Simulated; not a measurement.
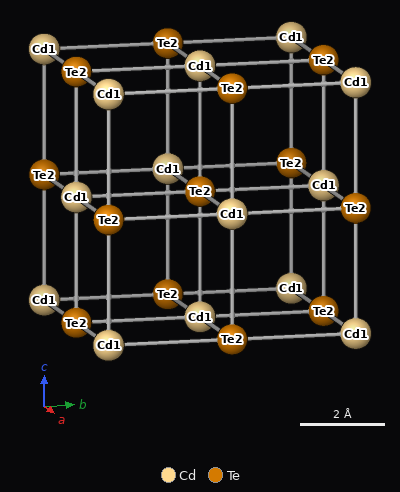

Figure 1. The structure as given in the input (ball-and-stick view of the cell 4 times as large as that of the calculation, set on its symmetry axes, seen slightly off an axis; atoms are numbered from 1 in the order of the input).

Band-structure calculation, with input and output: CdTe

CdTe (2 atoms in the cell), computed with DFT, PBEsol, PAW with the program's default frozen-core files, scalar-relativistic, no spin polarisation.

The structure derives from a Materials Project entry. It belongs to a series of runs on one base structure; here: functional pbesol, PAW files. Figures and captions count atoms from 1; the log counts them from 0 in places.

The program's output
```
Cd, Te: output.efg is read without spin–orbit coupling, which moves field gradients at and beside such atoms by some per cent and up to a factor of two; PAW files take it under magnetization.noncollinear and magnetization.spin_orbit
Engine: dft, aarch64-unknown-linux-gnu
Pseudopotentials: kind: paw
Pseudopotential: Cd, paw, valence charge 20, recommended cutoff 420 eV (normal), Cd.paw
Pseudopotential: Te, paw, valence charge 16, recommended cutoff 420 eV (normal), Te.paw
Functional definition: PBEsol
  exchange = pbesol_x
  correlation = pbesol_c
Crystal: 2 atoms, lattice volume = 57.675 Å³
Basis set: ecut = 420 eV, 1139 PW (Γ), exchange–correlation on 60×60×60 points (8 copies of the dense FFT grid, shifted against one another)
Bands: 22, of which v1, the nominal top of the filled ones, is band 18 counted from 1 (17 counted from 0)
Symmetry: 48 space group operations
Space group: Fm-3m (ITA 225), of the structure as read, at distance tolerance 3.9e-5 Å
k-points: 47 of 1000
Non-local potential: Cd, projectors of the file, l = 0: 3, l = 1: 2, l = 2: 2, l = 3: 1
Non-local potential: Te, projectors of the file, l = 0: 2, l = 1: 2, l = 2: 2, l = 3: 2
PAW form: soft (Blöchl's): semilocal exchange-correlation on the pseudo side does not see the compensation charge
PAW frozen core: Cd, regenerated for the run's functional, and the local potential with it (the file was generated under x = pbe(κ = 0.804, μ = 0.2195149727645171), c = pbe(β = 0.06672455060314922))
PAW frozen core: Te, regenerated for the run's functional, and the local potential with it (the file was generated under x = pbe(κ = 0.804, μ = 0.2195149727645171), c = pbe(β = 0.06672455060314922))
PAW one-centre angular grid: Cd, 590 points (default); XC on 64 Gauss nodes
PAW one-centre angular grid: Te, 590 points (default); XC on 64 Gauss nodes
Initial density: superposition of atomic densities (neutral atoms: chi_scale 0, normalization atom), corrected by the library's trained network
Initial wavefunctions: pseudopotential atomic-orbital guess
Functional: x = pbesol(κ = 0.804, μ = 0.12345679012345678), c = pbesol(β = 0.046)
SCF iter   1: F=—  HF=-15086.068440 eV  |F-HF|=—  |Δ(HF+E_count)|=         —  Δρ=4.24e-3  dr2=1.15e-2  ethr=1.77e-3  ⟨swp⟩=5.9  Hψ=4837  notcnv=0
preconditioner: auto → LDOS  [metal: Δε(μ)=0.048 eV  Ē_g=11.221 eV  σ=0.030 eV  W_gap=0.36  n_scr=14 (ndim 8)  ℏωp=20.7 eV  f_vac=0.029  D(μ)=1.08/eV (n_scr^D=8)  β→1.0]
SCF iter   2: F=—  HF=-15086.066921 eV  |F-HF|=—  |Δ(HF+E_count)|=   1.52e-3  Δρ=3.85e-3  dr2=5.43e-3  ethr=3.19e-5  ⟨swp⟩=2.4  Hψ=2471  notcnv=0
SCF iter   3: F=—  HF=-15086.064778 eV  |F-HF|=—  |Δ(HF+E_count)|=   2.14e-3  Δρ=5.43e-4  dr2=1.65e-4  ethr=1.51e-5  ⟨swp⟩=2.0  Hψ=2068  notcnv=0
SCF iter   4: F=—  HF=-15086.064759 eV  |F-HF|=—  |Δ(HF+E_count)|=   1.92e-5  Δρ=8.63e-5  dr2=5.20e-6  ethr=4.57e-7  ⟨swp⟩=2.1  Hψ=1471  notcnv=0
SCF iter   5: F=—  HF=-15086.064728 eV  |F-HF|=—  |Δ(HF+E_count)|=   3.09e-5  Δρ=2.20e-5  dr2=1.11e-7  ethr=1.44e-8  ⟨swp⟩=2.0  Hψ=1696  notcnv=0
SCF iter   6: F=-15086.064728 eV  HF=-15086.064728 eV  |F-HF|=3.00e-9  |Δ(HF+E_count)|=   2.69e-7  Δρ=3.04e-6  dr2=4.15e-9  ethr=2.78e-10  ⟨swp⟩=5.6  Hψ=4194  notcnv=0
SCF 1 converged in 6 iterations: F = -15086.064728 eV  dr2 = 4.15e-9
  greatest PAW one-centre occupation: 1.000 electrons in one spin orbital (limit 2), on the Cd atom at site 0 (counted from 0), in its partial waves of l = 0
NSCF: frozen V_eff on 36 k-points
SCF converged after 6 iterations
Free energy (F): -15086.064728 eV
Harris-Foulkes:  -15086.064728 eV  (|F-HF|=3.00e-9)
Internal energy: -15086.061511 eV  (E = F + TS)
E sigma→0 (E₀):  -15086.063119 eV
Entropy (-TS):   -0.003217 eV (-1.609 meV/atom)
Fermi energy:    9.704509 eV
--- Per-component energies (eV) ---
  E_band       = -712.733473
  E_kinetic    = 684.696483
  E_local      = -4626.335707  (includes V_loc(G=0)·N_el)
  E_nonlocal   = -270.969814
  E_hartree    = 2372.584231
  E_xc         = -298.035780
  E_vxc        = -324.171153  (∫ρ·V_xc dr)
  E_paw        = -8599.215490  (= ΣΔE_a)
  E_vpaw       = -921.122520  (= ΣTr[D̂ρ^β])
  E_aug_tail   = -0.000143  (compensation charges beyond the density's cutoff)
  E_ewald      = -4349.502067
  E_core_change = 0.716775  (= ΣΔE_core)
  E_smearing   = -0.003217  (= −TS)
  E_closure    = 0.000000  (closes the sum)
  Σ components = -15086.064728   (vs F -15086.064728, Δ=0.00e0)
--- Forces (eV/Å), atoms counted from 1 ---
  atom   1  Cd    -0.00000000     0.00000000     0.00000000
  atom   2  Te     0.00000000    -0.00000000     0.00000000
  max |Σ_I F_I| component: 3.01e-29 eV/Å
--- Stress (GPa, compression-positive) ---
       -3.150495      -0.000000      -0.000000
       -0.000000      -3.150495       0.000000
       -0.000000      -0.000000      -3.150495
  P = ⅓ Tr σ = -3.1505 GPa (-31.505 kbar)
--- PAW observables at the nuclei: V_zz in 10²¹ V/m², potentials from the cell's mean, atoms counted from 1 ---
  atom   1  Cd V_zz =    +0.000000   η = 0.0000   by run symmetry: forbidden
            electrostatic potential = -7706.526772 V   contact ρ = 1034388.398768 e/Å³
  atom   2  Te V_zz =    -0.000000   η = 0.0000   by run symmetry: forbidden
            electrostatic potential = -8648.667266 V   contact ρ = 1466658.955476 e/Å³
--- Band table (eV; the first three rows and the last of 47) ---
  k-point 0: bands = ["-92.4689", "-53.5615", "-53.5615", "-53.5615", "-26.4227", "-26.4227", "-26.4179", "-26.4179", "-26.4179", "-1.8401", "1.4749", "1.4749", "1.5145", "1.5145", "1.5145", "9.2474", "9.2474", "9.2474", "9.8733", "16.8123", "16.8123", "16.8123"]
  k-point 1: bands = ["-92.4689", "-53.5615", "-53.5615", "-53.5615", "-26.4227", "-26.4227", "-26.4178", "-26.4178", "-26.4178", "-1.7625", "1.4625", "1.4625", "1.5114", "1.5206", "1.5206", "8.1301", "9.2781", "9.2781", "10.9174", "15.9459", "16.4116", "16.4116"]
  k-point 2: bands = ["-92.4689", "-53.5616", "-53.5615", "-53.5615", "-26.4226", "-26.4226", "-26.4177", "-26.4175", "-26.4175", "-1.5433", "1.4268", "1.4268", "1.5012", "1.5401", "1.5401", "6.8187", "9.3660", "9.3660", "11.9237", "15.0942", "15.3975", "15.3975"]
  k-point 46: bands = ["-92.4688", "-53.5617", "-53.5616", "-53.5616", "-26.4230", "-26.4220", "-26.4176", "-26.4169", "-26.4161", "-0.9017", "1.4233", "1.4983", "1.5536", "1.6333", "2.1175", "6.2537", "6.3898", "6.8497", "11.4900", "14.9027", "15.5334", "17.0760"]
```

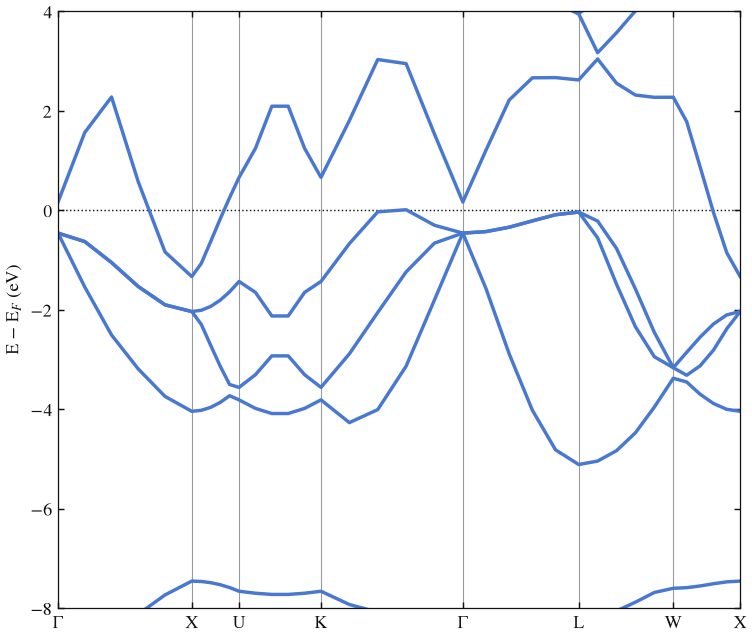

Figure 2. Band structure along Γ–X–U–K–Γ–L–W–X, with energies from the Fermi level. Bands cross the Fermi level: a metal at this level of theory.

The run was set up as follows.

The input
```yaml
crystal:
  lattice:
    - [0.0, 3.066564, 3.066564]
    - [3.066564, 0.0, 3.066564]
    - [3.066564, 3.066564, 0.0]
  atoms:
    - { symbol: Cd, position: [0.0, 0.0, 0.0] }
    - { symbol: Te, position: [0.5, 0.5, 0.5] }
kpoints:
  mp_grid: { grid: [10, 10, 10] }
  band_path:
    path:
      - [0.0, 0.0, 0.0]
      - [0.5, 0.0, 0.5]
      - [0.625, 0.25, 0.625]
      - [0.375, 0.375, 0.75]
      - [0.0, 0.0, 0.0]
      - [0.5, 0.5, 0.5]
      - [0.5, 0.25, 0.75]
      - [0.5, 0.0, 0.5]
    npoints: 5
scf:
  occupations: { method: fermi_dirac, width: 0.03 }
hamiltonian:
  xc: pbesol
  pseudopotentials: { kind: paw }
output:
  forces: true
  stress: true
  eigenvalues: true
  efg: { contact_densities: true }
```

Summary

| quantity | value |
| --- | --- |
| outcome | converged |
| space group (tolerance 0.01 Å) | Fm-3m (225) |
| electrons treated | 36 |
| free energy | −15086.0647 eV |
| Fermi energy | 9.705 eV |
| pressure | −3.15 GPa |
| field gradient V_zz (10²¹ V/m²) | zero at all sites |
| electronic character | metal |
| largest force (length of the vector) | under 0.001 eV/Å |
| hardware | 1 thread of an Arm (aarch64) CPU, shared host |
| wall time | 5.2 s |
| peak memory | 0.41 GiB |

Remarks

Warnings of the run: the field gradients leave out spin–orbit coupling.
